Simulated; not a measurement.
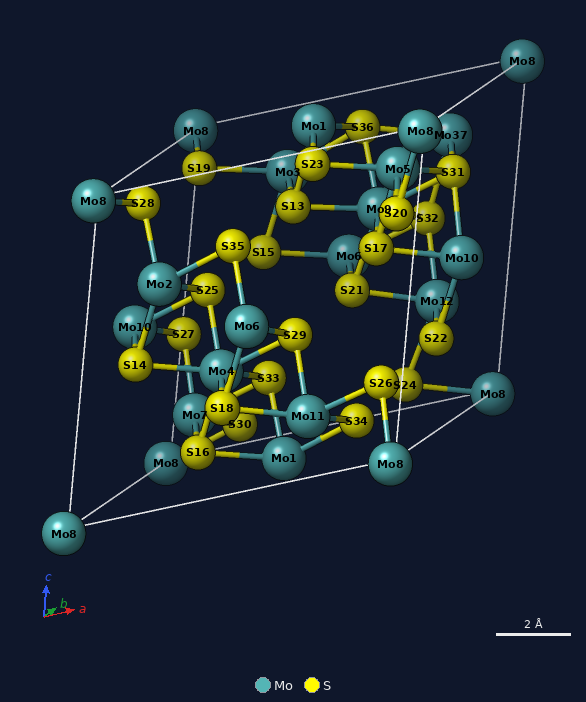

The structure as given in the input (ball-and-stick view of the cell of the calculation, seen slightly off an axis; atoms are numbered from 1 in the order of the input). An atom can appear more than once, as a periodic image. Near neighbours in the periodic cell (some may lie outside the picture): Mo has 6 S at 2.38 to 2.51 Å; S has 3 Mo at 2.38 to 2.41 Å; S has 4 Mo at 2.45 to 2.51 Å.

# Mo₁₃S₂₄: a changed input and its effect

System: Mo₁₃S₂₄ (defect cell, 37 atoms in the cell).
Method of run 1: DFT PBE+D3(BJ), scalar-relativistic, plane waves, PAW, spin-polarised.

The structure derives from a Materials Project entry. Text and figures count atoms from 1; the logs count them from 0 in places.

**Input file, run 1**
```yaml
crystal:
  lattice:
    - [3.1494702786, 5.4550425393, -6.6451646516]
    - [3.1494702785, -5.4550425393, -6.6451646516]
    - [-6.298940557, 1.0e-10, -6.6451646516]
  atoms:
    - { symbol: Mo, position: [0.5034111908, 0.499683807, 0.0007362726] }
    - { symbol: Mo, position: [0.1669828596, 0.1632554759, 0.6659303941] }
    - { symbol: Mo, position: [0.3333333333, 0.8395178471, 0.8271488196] }
    - { symbol: Mo, position: [0.3333333333, 0.3333333333, 0.3333333333] }
    - { symbol: Mo, position: [0.8271488196, 0.3333333333, 0.8395178471] }
    - { symbol: Mo, position: [0.499683807, 1.0007362726, 0.5034111908] }
    - { symbol: Mo, position: [0.1632554759, 0.6659303941, 0.1669828596] }
    - { symbol: Mo, position: [-0.0101174277, 0.9898825723, -0.0101174277] }
    - { symbol: Mo, position: [0.6767840944, 0.6767840944, 0.6767840944] }
    - { symbol: Mo, position: [0.0007362726, 0.5034111908, 0.499683807] }
    - { symbol: Mo, position: [0.6659303941, 0.1669828596, 0.1632554759] }
    - { symbol: Mo, position: [0.8395178471, 0.8271488196, 0.3333333333] }
    - { symbol: S, position: [0.4339192504, 0.5938581405, 0.7528052389] }
    - { symbol: S, position: [0.086783321, 0.2569748467, 0.4211332605] }
    - { symbol: S, position: [0.2563265891, 0.9202591631, 0.5842295134] }
    - { symbol: S, position: [0.2569748467, 0.4211332605, 0.086783321] }
    - { symbol: S, position: [0.7528052389, 0.4339192504, 0.5938581405] }
    - { symbol: S, position: [0.4211332605, 0.086783321, 0.2569748467] }
    - { symbol: S, position: [0.0871196979, 0.7390072962, 0.9098158754] }
    - { symbol: S, position: [0.9098158754, 0.0871196979, 0.7390072962] }
    - { symbol: S, position: [0.5938581405, 0.7528052389, 0.4339192504] }
    - { symbol: S, position: [0.9202591631, 0.5842295134, 0.2563265891] }
    - { symbol: S, position: [0.5842295134, 0.2563265891, 0.9202591631] }
    - { symbol: S, position: [0.7390072962, 0.9098158754, 0.0871196979] }
    - { symbol: S, position: [0.2455334062, 0.40969182, 0.5798833456] }
    - { symbol: S, position: [0.9138614278, 0.0728085262, 0.2327474163] }
    - { symbol: S, position: [0.0824371533, 0.7464075036, 0.4103400775] }
    - { symbol: S, position: [0.0728085262, 0.2327474163, 0.9138614278] }
    - { symbol: S, position: [0.5798833456, 0.2455334062, 0.40969182] }
    - { symbol: S, position: [0.2327474163, 0.9138614278, 0.0728085262] }
    - { symbol: S, position: [0.9276593705, 0.5795469687, 0.7568507913] }
    - { symbol: S, position: [0.7568507913, 0.9276593705, 0.5795469687] }
    - { symbol: S, position: [0.40969182, 0.5798833456, 0.2455334062] }
    - { symbol: S, position: [0.7464075036, 0.4103400775, 0.0824371533] }
    - { symbol: S, position: [0.4103400775, 0.0824371533, 0.7464075036] }
    - { symbol: S, position: [0.5795469687, 0.7568507913, 0.9276593705] }
    - { symbol: Mo, position: [0.8333333333, 0.8333333333, 0.8333333333], spin: 2.0 }
  host:
    lattice:
      - [3.1494702785, 0.0, 0.0]
      - [-1.5747351392, 2.7275212697, 0.0]
      - [0.0, 0.0, 6.6451646516]
    atoms:
      - { symbol: Mo, position: [0.0, 0.0, 0.0] }
      - { symbol: S, position: [0.3333333333, 0.6666666667, 0.2357795151] }
      - { symbol: S, position: [0.3333333333, 0.6666666667, 0.7642204849] }
basis:
  ecutwfc: 420
  xc_grid: 2
kpoints:
  mp_grid: { grid: [2, 2, 2], shift: [0.5, 0.5, 0.5] }
hamiltonian:
  xc: pbe
  dispersion: d3bj
scf:
  occupations: { method: gaussian, width: 0.01 }
output:
  forces: true
  stress: false
  eigenvalues: true
  populations: true
  charged_corrections:
    defect_position: [0.83333333, 0.83333333, 0.83333333]
    epsilon: [[14.1225, 0.0, 0.0], [0.0, 14.1225, 0.0], [0.0, 0.0, 4.6983]]
magnetization:
  spin_polarized: true
relax:
  adjacent_minimum: "off"
  f_tol: 0.025
  max_steps: 45
```

Launched with:
```bash
dft run input.yaml --threads 4 --pin off --max-ram 10240MiB --backend cpu --events-out ev --progress --plain --runs-dir out
```

Hardware: 4 threads of Intel Xeon (Sapphire Rapids), 32 GiB of memory available, shared host.

**Output, shortened to warnings, some set-up lines, iterations and results (run 1)**
```
WARN: the starting moments were not kept: the SCF closed with an absolute magnetisation of 9.9e-4 μB, where they sum to 2 μB in size (1 site). That is at most 0.1 of that sum. Measured as dr2_m measures the in/out step, that magnetisation stands 4.2e-8 eV from none, at or under the dr2_threshold of 1.6e-5 eV: it is no larger than a step whose dr2_m would equal this threshold. The system may hold …
Basis set: ecut = 420 eV, 13397 PW (Γ), exchange–correlation on 128×128×128 points (8 copies of the dense FFT grid, shifted against one another)
Symmetry: 6 space group operations
k-points: 2 of 8
Initial density: superposition of atomic densities (chi_scale 0.1, normalization cell)
[...]
SCF iter   1: F=—  HF=-86137.906170 eV  |F-HF|=—  |Δ(HF+E_count)|=         —  Δρ=4.36e-2 (↑4.36e-2 ↓4.16e-2)  dr2=7.56e1  dr2_m=1.31e-1  M=0.629 μB ∫|m|=1.892 μB  β_m=0.30  …
SCF iter   2: F=—  HF=-86125.308227 eV  |F-HF|=—  |Δ(HF+E_count)|=    1.26e1  Δρ=2.42e-2 (↑2.42e-2 ↓2.24e-2)  dr2=1.78e1  dr2_m=8.66e-2  M=0.525 μB ∫|m|=1.797 μB  β_m=0.44  …
SCF iter   3: F=—  HF=-86121.389827 eV  |F-HF|=—  |Δ(HF+E_count)|=    3.92e0  Δρ=7.81e-3 (↑7.81e-3 ↓7.71e-3)  dr2=2.05e0  dr2_m=2.98e-2  M=0.500 μB ∫|m|=1.525 μB  β_m=0.69  …
SCF iter   4: F=—  HF=-86121.297007 eV  |F-HF|=—  |Δ(HF+E_count)|=   9.28e-2  Δρ=4.20e-3 (↑4.20e-3 ↓3.63e-3)  dr2=4.74e-1  dr2_m=2.59e-2  M=0.002 μB ∫|m|=1.261 μB  β_m=0.72  …
SCF iter   5: F=—  HF=-86121.340829 eV  |F-HF|=—  |Δ(HF+E_count)|=   4.38e-2  Δρ=3.04e-3 (↑2.98e-3 ↓3.04e-3)  dr2=4.87e-1  dr2_m=1.17e-2  M=0.000 μB ∫|m|=0.954 μB  β_m=0.60  …
[... 15 lines ...]
SCF iter   4: F=—  HF=-86121.378889 eV  |F-HF|=—  |Δ(HF+E_count)|=   1.10e-7  Δρ=6.58e-7 (↑6.58e-7 ↓5.40e-7)  dr2=2.65e-8  dr2_m=4.00e-10  M=0.000 μB ∫|m|=0.000 μB  β_m=0.65  …
SCF iter   5: F=—  HF=-86121.378889 eV  |F-HF|=—  |Δ(HF+E_count)|=   1.26e-8  Δρ=1.10e-6 (↑1.10e-6 ↓1.04e-6)  dr2=1.19e-7  dr2_m=1.06e-10  M=0.000 μB ∫|m|=0.000 μB  β_m=0.82  …
SCF iter   6: F=-86121.378889 eV  HF=-86121.378889 eV  |F-HF|=7.47e-9  |Δ(HF+E_count)|=   6.48e-9  Δρ=3.98e-7 (↑3.77e-7 ↓3.98e-7)  dr2=9.22e-9  dr2_m=1.19e-11  M=0.000 μB …
SCF 2 converged in 6 iterations: F = -86121.378889 eV  dr2 = 9.22e-9
relax step   2: F+E_penalty+E_count = -86121.37888882 eV  Δ(F+E_penalty+E_count) = -9.493e-7 eV  max|allowed force component| = 1.005e-2 eV/Å  Δτ_max = 0.0000 Å  (6 SCF …
SCF converged after 6 iterations
Magnetization: 0.0000 μB (163.0000 up, 163.0000 down)
Absolute magnetization: 0.0000 μB (∫|ρ↑−ρ↓|, with the PAW one-centre terms)
Spin contamination: 0.0000 ħ² per cell (⟨S²⟩ above its minimum at these occupations)
Per-site moments (μB) at R_I (Å): [(-9.616335900954575e-8, 0.9835948149639647), (-9.616335906307859e-8, 0.9835948149639644), (-3.99463691447828e-7, 0.9799983232310698), (-3.2475519760185206e-7, 0.9906733854990593), (-3.994636915705539e-7, 0.9799983232310711), (-9.616335919177851e-8, …
Free energy (F): -86121.378889 eV
Harris-Foulkes:  -86121.378889 eV  (|F-HF|=7.47e-9)
Internal energy: -86121.378889 eV  (E = F + TS)
E sigma→0 (E₀):  -86121.378889 eV
Fermi energy:    11.095689 eV
--- Per-component energies (eV) ---
  E_band       = -2190.321622
  E_kinetic    = 8321.550550
  E_local      = -27735.591684  (includes V_loc(G=0)·N_el)
  E_nonlocal   = 2535.915469
  E_hartree    = 10882.448667
  E_xc         = -4726.898186
  E_vxc        = -5091.145499  (∫ρ·V_xc dr)
  E_paw        = -56021.176561  (= ΣΔE_a)
  E_vpaw       = -1985.946757  (= ΣTr[D̂ρ^β])
  E_aug_tail   = 0.000561  (compensation charges beyond the density's cutoff)
  E_ewald      = -19362.297613
  E_disp       = -15.330093  (pairwise vdW)
  E_smearing   = -0.000000  (= −TS)
[...]
```

The input of run 2 differs as follows (lines with − go, lines with + come):
```diff
+total_charge: 1
+  write_density: true
+  write_potential: true
+  elf: true
+  volumetric_format: npy
```

How does run 2 compare with run 1?

The total energies belong to different systems, so their difference says nothing on which is more stable or more accurate. The gap on the mesh goes from 0.30 to 0.14 eV. The net moment of the cell goes from 0.00 to 1.00 μB. A charged cell is computed with a uniform neutralising background, so its energy and pressure depend on the cell and aren't those of a real crystal. The SCF takes 44 iterations over all geometry steps against 21. On the same kind of shared host run 2 took about 2.3 times as long.

**Output, shortened to warnings, some set-up lines, iterations and results (run 2)**
```
Basis set: ecut = 420 eV, 13397 PW (Γ), exchange–correlation on 128×128×128 points (8 copies of the dense FFT grid, shifted against one another)
Symmetry: 6 space group operations
k-points: 2 of 8
Initial density: superposition of atomic densities (chi_scale 0.1, normalization cell)
[...]
SCF iter   1: F=—  HF=-86146.270385 eV  |F-HF|=—  |Δ(HF+E_count)|=         —  Δρ=4.03e-2 (↑4.03e-2 ↓3.87e-2)  dr2=6.01e1  dr2_m=1.22e-1  M=1.020 μB ∫|m|=1.907 μB  β_m=0.30  …
SCF iter   2: F=—  HF=-86135.451884 eV  |F-HF|=—  |Δ(HF+E_count)|=    1.08e1  Δρ=2.05e-2 (↑2.05e-2 ↓1.91e-2)  dr2=1.24e1  dr2_m=7.22e-2  M=1.000 μB ∫|m|=1.849 μB  β_m=0.40  …
SCF iter   3: F=—  HF=-86132.796154 eV  |F-HF|=—  |Δ(HF+E_count)|=    2.66e0  Δρ=9.15e-3 (↑9.15e-3 ↓8.94e-3)  dr2=3.22e0  dr2_m=2.90e-2  M=1.000 μB ∫|m|=1.714 μB  β_m=0.67  …
SCF iter   4: F=—  HF=-86132.302586 eV  |F-HF|=—  |Δ(HF+E_count)|=   4.94e-1  Δρ=3.13e-3 (↑3.13e-3 ↓3.08e-3)  dr2=3.88e-1  dr2_m=1.06e-2  M=1.000 μB ∫|m|=1.557 μB  β_m=0.70  …
SCF iter   5: F=—  HF=-86132.323221 eV  |F-HF|=—  |Δ(HF+E_count)|=   2.06e-2  Δρ=2.74e-3 (↑2.74e-3 ↓2.52e-3)  dr2=4.43e-1  dr2_m=3.87e-3  M=1.000 μB ∫|m|=1.480 μB  β_m=0.58  …
[... 42 lines ...]
SCF iter   8: F=—  HF=-86132.396900 eV  |F-HF|=—  |Δ(HF+E_count)|=   1.44e-7  Δρ=1.11e-6 (↑1.06e-6 ↓1.11e-6)  dr2=7.00e-8  dr2_m=3.78e-10  M=1.000 μB ∫|m|=1.313 μB  β_m=0.80  …
SCF iter   9: F=—  HF=-86132.396900 eV  |F-HF|=—  |Δ(HF+E_count)|=   1.82e-7  Δρ=1.01e-6 (↑8.78e-7 ↓1.01e-6)  dr2=6.94e-8  dr2_m=1.78e-10  M=1.000 μB ∫|m|=1.313 μB  β_m=0.81  …
SCF iter  10: F=-86132.396900 eV  HF=-86132.396900 eV  |F-HF|=8.91e-8  |Δ(HF+E_count)|=   3.89e-8  Δρ=1.09e-6 (↑1.09e-6 ↓9.53e-7)  dr2=9.84e-8  dr2_m=1.77e-10  M=1.000 μB …
SCF 4 converged in 10 iterations: F = -86132.396900 eV  dr2 = 9.84e-8
relax step   4: F+E_penalty+E_count = -86132.39690007 eV  Δ(F+E_penalty+E_count) = -7.020e-4 eV  max|allowed force component| = 9.387e-3 eV/Å  Δτ_max = 0.0040 Å  (10 SCF …
SCF converged after 10 iterations
Magnetization: 1.0000 μB (163.0000 up, 162.0000 down)
Absolute magnetization: 1.3191 μB (∫|ρ↑−ρ↓|, with the PAW one-centre terms)
Spin contamination: 0.0246 ħ² per cell (⟨S²⟩ above its minimum at these occupations)
Per-site moments (μB) at R_I (Å): [(0.008612685218940416, 0.9859337863062078), (0.008612685218940224, 0.9859337863062084), (0.012606490887298438, 0.9819920190082314), (0.00886699437210941, 0.9898257414173406), (0.012606490887298365, 0.9819920190082325), (0.008612685218940364, 0.9859337863062079), …
Free energy (F): -86132.396900 eV
Harris-Foulkes:  -86132.396900 eV  (|F-HF|=8.91e-8)
Internal energy: -86132.396900 eV  (E = F + TS)
E sigma→0 (E₀):  -86132.396900 eV
Fermi energy:    10.916182 eV
--- Per-component energies (eV) ---
  E_band       = -2211.668004
  E_kinetic    = 8302.832380
  E_local      = -27753.016712  (includes V_loc(G=0)·N_el)
  E_nonlocal   = 2531.802953
  E_hartree    = 10883.872384
  E_xc         = -4716.216866
  E_vxc        = -5077.194993  (∫ρ·V_xc dr)
  E_paw        = -56019.394369  (= ΣΔE_a)
  E_vpaw       = -1983.842889  (= ΣTr[D̂ρ^β])
  E_aug_tail   = 0.000561  (compensation charges beyond the density's cutoff)
  E_ewald      = -19346.946096
  E_disp       = -15.331135  (pairwise vdW)
  E_smearing   = -0.000000  (= −TS)
[...]
```

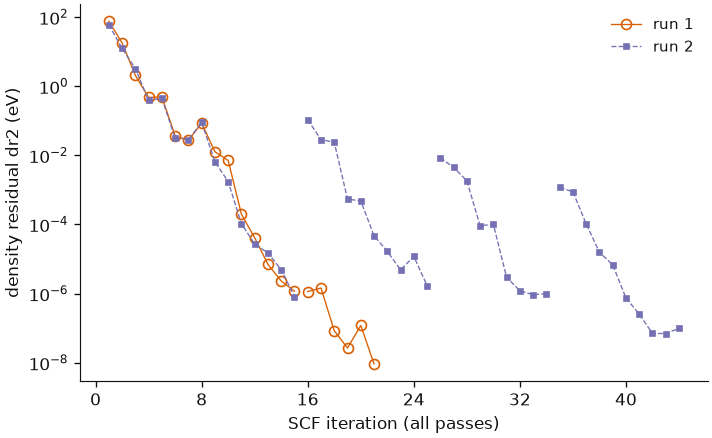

Convergence of the two runs: density residual dr2 against the SCF iteration. A break in a curve parts two SCF passes. Run 1 takes 21 iterations in all, and run 2 takes 44.

**The two runs side by side**

```tsv
quantity	run 1	run 2
outcome	converged	converged
free energy per atom (eV)	−2327.6048	−2327.9026
gap on the mesh (eV)	0.30	0.14
net moment of the cell (μB)	0.00	1.00
absolute moment of the cell (μB)	0.00	1.32
largest force (eV/Å)	0.010	0.009
SCF iterations	21	44
irreducible k-points	2	2
wall time (shared host)	41 s	95 s
```

For run 1: Warnings: starting moments were lost or changed. For run 2: The cell is charged and computed with a neutralising background, so its energy and pressure depend on the cell and aren't those of a real crystal.
